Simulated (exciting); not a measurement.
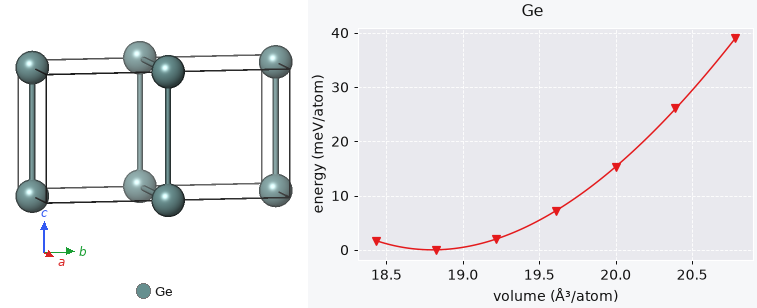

Calculation (exciting sodium): all-electron LAPW DFT, no spin polarisation; energies at scaled volumes of the given cell, shape and fractions fixed, counted from the fit's minimum, third-order Birch-Murnaghan fit. Level: LDA-Wigner.

k mesh 8×8×7; occupations Gaussian; smearing width 0.136 eV; potentials all electron LAPW+lo, shipped species files; program settings rgkmax 9.

Cell as given: a = 2.952 Å, b = 2.952 Å, c = 2.698 Å, α = 90.00°, β = 90.00°, γ = 123.51°; 1 atom.

Caption: Energy against volume for Ge, space group Cmmm (No. 65). The conventional cell is drawn beside the plot.

A third-order Birch–Murnaghan fit gives V0 = 18.80 Å³/atom, B0 = 72.1 GPa and B′ = 4.6. The energy is 1.71 meV/atom at volume 18.43 Å³/atom and 39.01 meV/atom at 20.78 Å³/atom; the lowest computed point is at volume 18.82 Å³/atom (0.00 meV/atom), in a single well.

Note: the atomic fractions, and in a volume scan the shape, are frozen while scaling, which makes layered, chain and framework solids too stiff.

Timing: 7 of the runs behind this (LDA-Wigner equation of state) took 24 to 29 s of wall time each (median 25 s), on one thread of AMD EPYC 7R13 (Zen 3). Launch command: `OMP_NUM_THREADS=1 exciting_smp`. The hosts were shared with other jobs.
